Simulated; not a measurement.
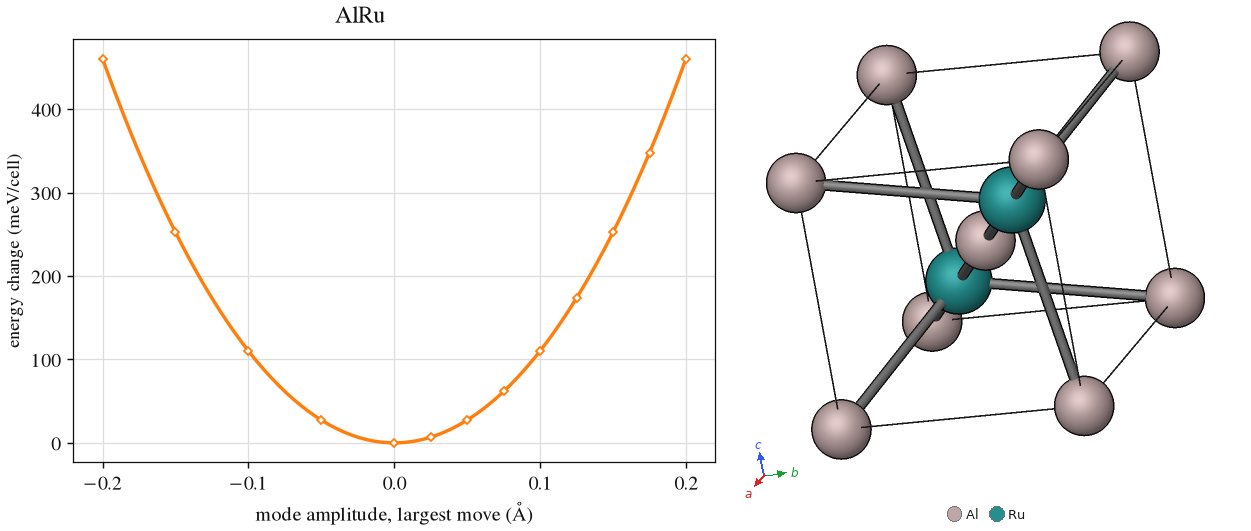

Plotted: energy change against mode amplitude for AlRu, space group Pm-3m (No. 221). The cell is drawn beside the plot.

Structure:
```xyz
4
Lattice="-3.0041 0.0000 -3.0041 0.0000 -3.0041 -3.0041 -3.0041 -3.0041 0.0000" Properties=species:S:1:pos:R:3 pbc="T T T"
Al   -3.0041   -3.0041   -3.0041
Al    0.0000    0.0000    0.0000
Ru   -1.5020   -1.5020   -1.5020
Ru   -4.5061   -4.5061   -4.5061
```

Displacement pattern for amplitude 1 (x, y, z for each atom, in the order of the cell):
| atom | x | y | z |
| --- | --- | --- | --- |
| Al1 | 0.00 | −1.00 | 0.00 |
| Al2 | 0.00 | 1.00 | 0.00 |
| Ru3 | 0.00 | 0.00 | 0.00 |
| Ru4 | 0.00 | 0.00 | 0.00 |

Calculation: a normal mode of the cell frozen into a crystal at growing amplitude, by plane-wave density functional theory with PAW datasets, free energies less that of the undisturbed cell, pressure positive in compression; scalar-relativistic. Level: PBE, no spin polarisation.

```tsv
setting	value
wave cutoff	420 eV
k mesh	18×18×18
occupations	Gaussian
smearing width	0.15 eV
k shift	(0, 0, 0) (mesh steps)
start	relaxed
```

The points at mode amplitude −0.15, −0.05, 0.1 and 0.2 follow from computed ones by symmetry.

From this curve and the settings, what does the calculation give for the force along the mode and pressure at the same points?

The force along the mode falls from 4.88 eV/Å at mode amplitude −0.200 Å to −4.88 eV/Å at 0.200 Å, and changes sign near 0.000 Å. The pressure goes from 3.639 GPa at mode amplitude −0.200 Å to 3.639 GPa at 0.200 Å, not monotonically, with a low of −0.013 GPa at 0.000 Å.

```json
{"mode amplitude, largest move (Å)": "-0.200", "force along the mode (eV/Å)": "4.88", "pressure (GPa)": "3.639"}
{"mode amplitude, largest move (Å)": "-0.150", "force along the mode (eV/Å)": "3.48", "pressure (GPa)": "2.013"}
{"mode amplitude, largest move (Å)": "-0.100", "force along the mode (eV/Å)": "2.24", "pressure (GPa)": "0.878"}
{"mode amplitude, largest move (Å)": "-0.050", "force along the mode (eV/Å)": "1.09", "pressure (GPa)": "0.209"}
{"mode amplitude, largest move (Å)": "0.000", "force along the mode (eV/Å)": "0.00", "pressure (GPa)": "-0.013"}
{"mode amplitude, largest move (Å)": "0.025", "force along the mode (eV/Å)": "-0.54", "pressure (GPa)": "0.042"}
{"mode amplitude, largest move (Å)": "0.050", "force along the mode (eV/Å)": "-1.09", "pressure (GPa)": "0.209"}
{"mode amplitude, largest move (Å)": "0.075", "force along the mode (eV/Å)": "-1.66", "pressure (GPa)": "0.487"}
{"mode amplitude, largest move (Å)": "0.100", "force along the mode (eV/Å)": "-2.24", "pressure (GPa)": "0.878"}
{"mode amplitude, largest move (Å)": "0.125", "force along the mode (eV/Å)": "-2.84", "pressure (GPa)": "1.386"}
{"mode amplitude, largest move (Å)": "0.150", "force along the mode (eV/Å)": "-3.48", "pressure (GPa)": "2.013"}
{"mode amplitude, largest move (Å)": "0.175", "force along the mode (eV/Å)": "-4.15", "pressure (GPa)": "2.762"}
{"mode amplitude, largest move (Å)": "0.200", "force along the mode (eV/Å)": "-4.88", "pressure (GPa)": "3.639"}
```

Run times: 9 of the runs behind this (PBE single point; inputs of 4 atoms) took 14 to 34 s of wall time each (median 27 s), on 2 threads of Intel Xeon at 2.5 GHz (Skylake/Cascade Lake). Launch command: `dft run input.yaml --threads 2 --pin off --max-ram 5120MiB --backend cpu --events-out ev --progress --plain --runs-dir out`. The hosts were shared with other jobs. The program was a development build.
